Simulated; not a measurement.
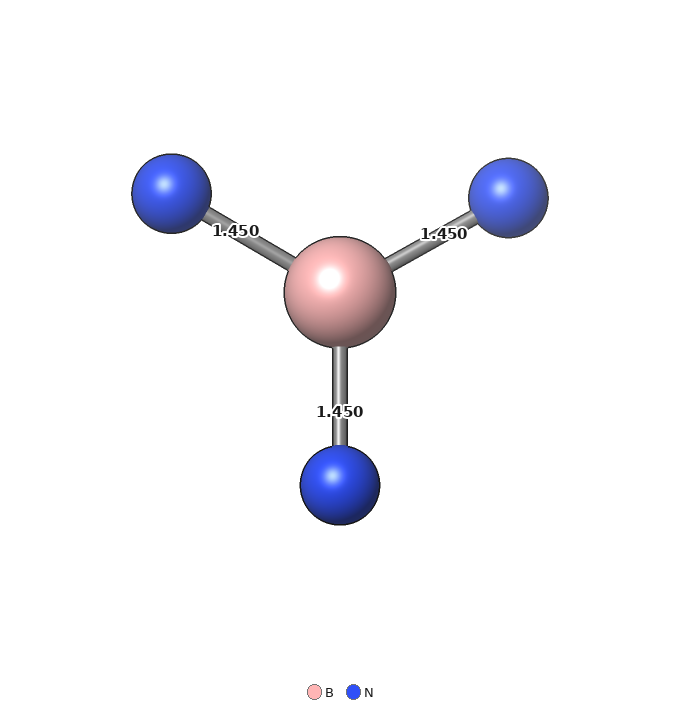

The surroundings of site B2 (at 0.333, 0.667, 0.000) in BN (P-6m2), with bond lengths in Å.

The cell is taken from coordinates from a relaxation with the program, DFT, PAW plane waves, pbe, spin-orbit.

```
B N
1.0
     2.51218    0.00000    0.00000
    -1.25609    2.17561    0.00000
     0.00000    0.00000    8.34584
B N
2 2
Cartesian
  0.0000 0.0000 4.1729
  0.0000 1.4504 0.0000
  0.0000 0.0000 0.0000
  1.2561 0.7252 4.1729
```

Bond valence s = exp((R0 − d)/b), R0 fitted to published crystal structures with b = 0.37 Å; R0 in Å: B3+–N 1.483.

Q: Calculate the bond-valence sum of B2 from the bonds drawn.

A: 3 × 1.093 = 3.28 v.u., against a formal valence of 3: overbonded (bonds short for this ion) by 0.28.

Q: And over the whole structure?

A:
```tsv
site	x, y, z	formal valence	bond-valence sum	difference
B1	0.000, 0.000, 0.500	+3	3.35	0.35
B2	0.333, 0.667, 0.000	+3	3.35	0.35
N1	0.000, 0.000, 0.000	−3	3.35	0.35
N2	0.667, 0.333, 0.500	−3	3.35	0.35
```

These sums include all anions within 5 Å. The global instability index (root mean square of the differences over all atoms) is 0.35 v.u.: above 0.2, which by the usual rule of thumb marks a strained structure, or a parameter that doesn't suit the bond. Cells relaxed with PBE tend to have slightly long bonds, which would lower such sums; a cell held at other lengths needn't follow.

Time and hardware: the run behind this (4 atoms in its input) took 2.6 min of wall time on 2 threads of Intel Xeon Platinum 8259CL (Skylake/Cascade Lake), with a peak memory of 0.5 GiB. The command was `dft run input.yaml --threads 2 --pin off --max-ram 3584MiB --backend cpu --events-out ev --progress --plain --runs-dir out`. The host was shared with other jobs. The program was a development build.
